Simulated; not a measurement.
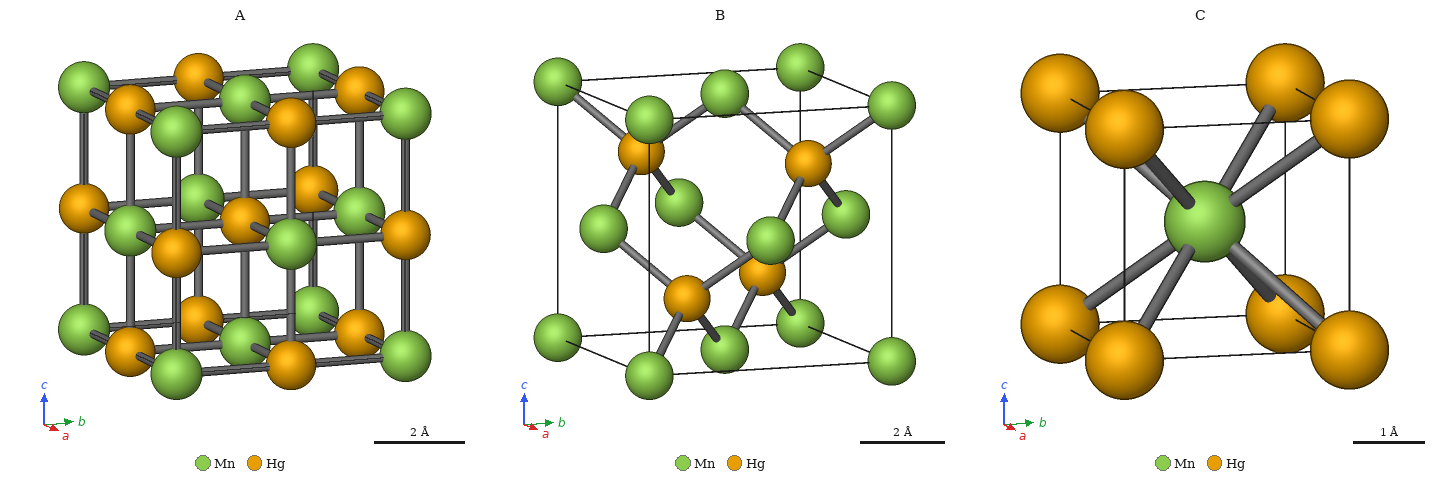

Three structures of MnHg, each relaxed to rest (conventional cells in solid outline, small ones repeated, each panel with its own scale). Method: DFT PBE, scalar-relativistic, plane waves, PAW, with collinear spins.

Give the type and space group of each panel.

A: rock salt (NaCl type), Fm-3m; B: zinc blende (sphalerite type), F-43m; C: caesium chloride (CsCl, B2) type, Pm-3m.

Rank them by energy, lowest first.

C, then A (+248 meV/atom) and B (+635 meV/atom), energies at zero smearing.

Collect the results in a table.

| panel | structure | E − E(lowest) (meV/atom) | volume (Å³/atom) | gap (eV) |
| --- | --- | --- | --- | --- |
| C | Pm-3m | 0 | 18.4 | metal |
| A | Fm-3m | 248 | 20.9 | metal |
| B | F-43m | 635 | 29.9 | metal |

Some of these may be structure types tried for this composition rather than known phases, and the most stable form need not be among them. Gaps are taken on the k-mesh, the band path or extra points of each run.

Cost: 3 timed runs behind this (inputs of 2 atoms) took 64 s to 3.7 min of wall time each, on one thread of various Arm Neoverse and Intel Xeon processors. The hosts were shared with other jobs. The program was a development build.
